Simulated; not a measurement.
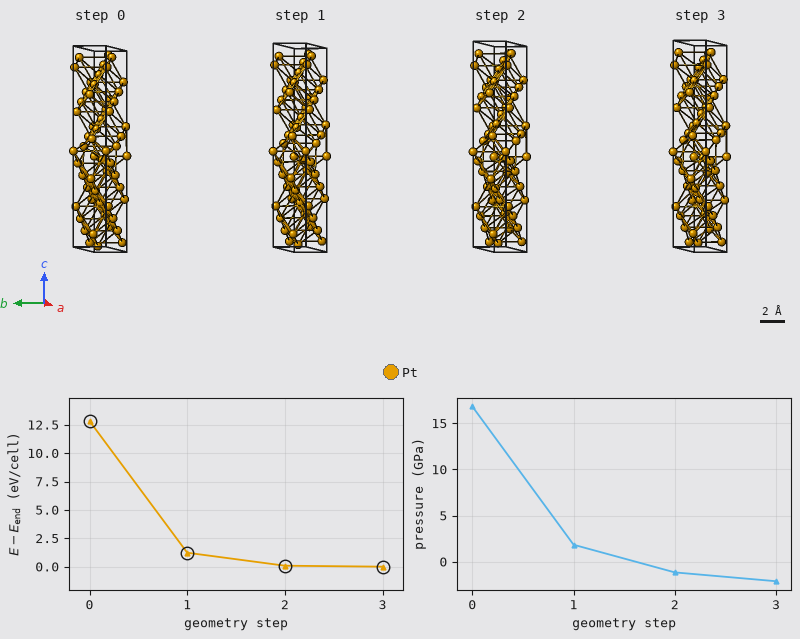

Frames of a relaxation of an interface cell of composition Pt, marked on the history of the run. The picture is a ball-and-stick view of the cell of the calculation, reduced to other axes, seen from a free direction. Lengths and directions refer to the drawn axes.

Case: symmetric tilt boundary Sigma 9 (4 1 1), mirror between planes, shift [0, 0.5].

The calculation used DFT PBEsol, scalar-relativistic, plane waves, PAW.

The input:
```yaml
crystal:
  lattice:
    - [2.7705009761, 0.0, 0.0]
    - [0.0, 11.7542401649, 0.0]
    - [0.0, 0.0, 16.9230058567]
  atoms:
    - { symbol: Pt, position: [0.0, 0.5555555556, 0.0953895887] }
    - { symbol: Pt, position: [0.0, 0.1111111111, 0.2045309946] }
    - { symbol: Pt, position: [0.0, 0.6666666667, 0.3136724005] }
    - { symbol: Pt, position: [0.0, 0.2222222222, 0.4228138063] }
    - { symbol: Pt, position: [0.0, 0.7777777778, 0.0408188858] }
    - { symbol: Pt, position: [0.0, 0.3333333333, 0.1499602917] }
    - { symbol: Pt, position: [1.0, 0.8888888889, 0.2591016975] }
    - { symbol: Pt, position: [0.0, 0.4444444444, 0.3682431034] }
    - { symbol: Pt, position: [0.5, 0.3888888889, 0.0135335343] }
    - { symbol: Pt, position: [0.5, 0.9444444444, 0.1226749402] }
    - { symbol: Pt, position: [0.5, 0.5, 0.2318163461] }
    - { symbol: Pt, position: [0.5, 0.0555555556, 0.3409577519] }
    - { symbol: Pt, position: [0.5, 0.6111111111, 0.4500991578] }
    - { symbol: Pt, position: [0.5, 0.1666666667, 0.0681042373] }
    - { symbol: Pt, position: [0.5, 0.7222222222, 0.1772456431] }
    - { symbol: Pt, position: [0.5, 0.2777777778, 0.286387049] }
    - { symbol: Pt, position: [0.5, 0.8333333333, 0.3955284549] }
    - { symbol: Pt, position: [0.0, 0.0, 0.4773845093] }
    - { symbol: Pt, position: [0.0, 0.0555555556, 0.8957467377] }
    - { symbol: Pt, position: [0.0, 0.6111111111, 0.7866053318] }
    - { symbol: Pt, position: [0.0, 0.1666666667, 0.6774639259] }
    - { symbol: Pt, position: [0.0, 0.7222222222, 0.5683225201] }
    - { symbol: Pt, position: [0.0, 0.2777777778, 0.9503174406] }
    - { symbol: Pt, position: [0.0, 0.8333333333, 0.8411760347] }
    - { symbol: Pt, position: [1.0, 0.3888888889, 0.7320346289] }
    - { symbol: Pt, position: [0.0, 0.9444444444, 0.622893223] }
    - { symbol: Pt, position: [0.5, 0.8888888889, 0.9776027921] }
    - { symbol: Pt, position: [0.5, 0.4444444444, 0.8684613862] }
    - { symbol: Pt, position: [0.5, 0.0, 0.7593199803] }
    - { symbol: Pt, position: [0.5, 0.5555555556, 0.6501785745] }
    - { symbol: Pt, position: [0.5, 0.1111111111, 0.5410371686] }
    - { symbol: Pt, position: [0.5, 0.6666666667, 0.9230320892] }
    - { symbol: Pt, position: [0.5, 0.2222222222, 0.8138906833] }
    - { symbol: Pt, position: [0.5, 0.7777777778, 0.7047492774] }
    - { symbol: Pt, position: [0.5, 0.3333333333, 0.5956078715] }
    - { symbol: Pt, position: [0.0, 0.5, 0.5137518171] }
basis:
  ecutwfc: 420
kpoints:
  mp_grid: { grid: [12, 4, 2] }
hamiltonian:
  xc: pbesol
scf:
  occupations: { method: gaussian, width: 0.1 }
output:
  forces: true
  stress: true
  eigenvalues: true
  populations: true
  write_density: true
  write_potential: true
  elf: true
  volumetric_format: npy
relax:
  adjacent_minimum: "off"
  f_tol: 0.02
  max_steps: 60
  cell: { fix: [a, b, alpha, beta, gamma], stress_tol: 0.1 }
```

Launched with:
```bash
dft run input.yaml --threads 4 --pin off --max-ram 11264MiB --backend cpu --events-out ev --progress --plain --runs-dir out
```

Question: Describe the path.

Answer: The run was cut off at its time limit before it had confirmed the relaxation, so the last structure need not be the relaxed one. Over 3 geometry steps the energy falls by 12.828 eV per cell of the calculation. The largest force component goes from 12 to 0.077 eV/Å. Pressure: 16.82 GPa at the start and −2.11 GPa at the end. The largest moves relative to the cell, 0.33 Å, are those of Pt9, Pt18, Pt27 and Pt36. Pt27 goes along [1 0 −1]. The volume changes by +2.7 %, with a unchanged at 11.754 Å, b unchanged at 2.771 Å, c 16.923 → 17.383 Å (+2.7 %). Some distances before and after: Pt5–Pt27 2.184 → 2.674 Å, Pt13–Pt36 2.187 → 2.674 Å, Pt13–Pt17 2.771 → 2.586 Å, Pt20–Pt34 2.771 → 2.916 Å. From step 0 to 1: Pt atoms move most (0.20 Å), volume +1.3 %, energy −11.600 eV per cell of the calculation. From step 1 to 2: Pt atoms move most (0.20 Å), volume +0.9 %, energy −1.143 eV per cell of the calculation. From step 2 to 3: Pt atoms move most (0.08 Å), volume +0.5 %, energy −84.7 meV per cell of the calculation.

Time and hardware: a run of the PBEsol cell relaxation behind this (36 atoms in its input) was stopped at its time limit after 51 min of wall time on 4 threads of Arm Neoverse V1, with a peak memory of 7.7 GiB. The host was shared with other jobs. The program was a development build.
